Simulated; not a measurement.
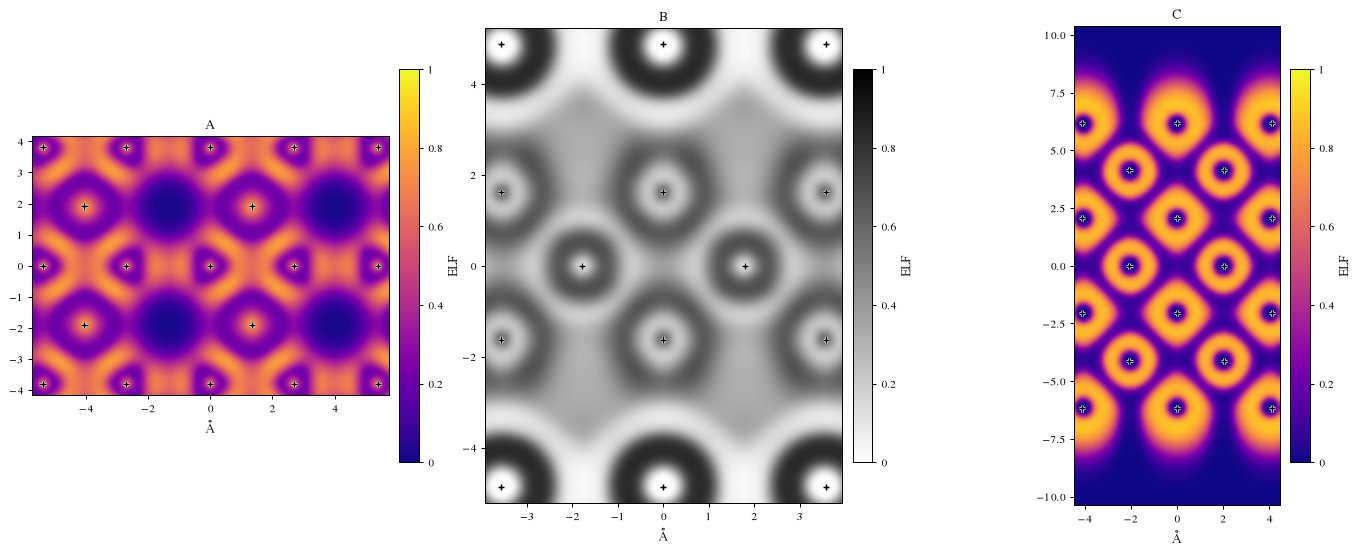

The ELF of 3 systems, each on a plane through atoms (crosses mark nuclei in the plane).

Theory: DFT PBEsol, scalar-relativistic, plane waves, PAW.

System 1: Si₂Ni, the (110) plane of the conventional cell. Space group Fm-3m; computed without spin polarisation.

```yaml
crystal:
  lattice:
    - [5.39149, 0.00000, 0.00000]
    - [0.00000, 5.39149, 0.00000]
    - [0.00000, 0.00000, 5.39149]
  atoms:
    - { symbol: Si, position: [0.25000, 0.25000, 0.25000] }
    - { symbol: Si, position: [0.75000, 0.75000, 0.25000] }
    - { symbol: Si, position: [0.75000, 0.25000, 0.75000] }
    - { symbol: Si, position: [0.25000, 0.75000, 0.75000] }
    - { symbol: Si, position: [0.75000, 0.25000, 0.25000] }
    - { symbol: Si, position: [0.25000, 0.75000, 0.25000] }
    - { symbol: Si, position: [0.25000, 0.25000, 0.75000] }
    - { symbol: Si, position: [0.75000, 0.75000, 0.75000] }
    - { symbol: Ni, position: [0.00000, 0.00000, 0.00000] }
    - { symbol: Ni, position: [0.50000, 0.50000, 0.00000] }
    - { symbol: Ni, position: [0.50000, 0.00000, 0.50000] }
    - { symbol: Ni, position: [0.00000, 0.50000, 0.50000] }
```

System 2: LaSi₂Ru₃, the (110) plane of the conventional cell. Space group P6/mmm; a cell that goes back to a database of computed crystals (as listed there, or changed since), not necessarily the ambient phase; computed without spin polarisation.

System 3: LaS (slab), the (010) plane of the calculation cell, a cut from vacuum to vacuum. Computed without spin polarisation.

### Which map belongs to which system?

Panel A is system 1, Si₂Ni: the plane holds Si and Ni. Si–Ni (2.33 Å): the ELF peaks at about 0.75 in the valence shell of Si, 0.9 Å from its nucleus, and is about 0.50 at the midpoint. Panel B is system 2, LaSi₂Ru₃: the plane holds La, Si and Ru. Si–Ru (2.42 Å): the ELF peaks at about 0.65 in the valence shell of Si, 0.9 Å from its nucleus, and is about 0.40 at the midpoint. Panel C is system 3, LaS: the plane holds S and La. La–S (2.90 Å): the ELF peaks at about 0.85 in the valence shell of S, 0.8 Å from its nucleus, and drops to about 0.20 between the two atoms: no shared electron pair shows on this line.

Wall times: PBEsol cell relaxation (2 runs, 3 to 6 atoms), 45 s to 2.6 min each on 1 to 2 threads; PBEsol relaxation (14 atoms), 24 min on one thread. They ran on AMD EPYC (Zen 3). Launch command of the longest: `dft run input.yaml --threads 1 --pin off --max-ram 2560MiB --backend cpu --events-out ev --progress --plain --runs-dir out`. This isn't a like-for-like benchmark. The hosts were shared, so the times are rough. The program was a development build.
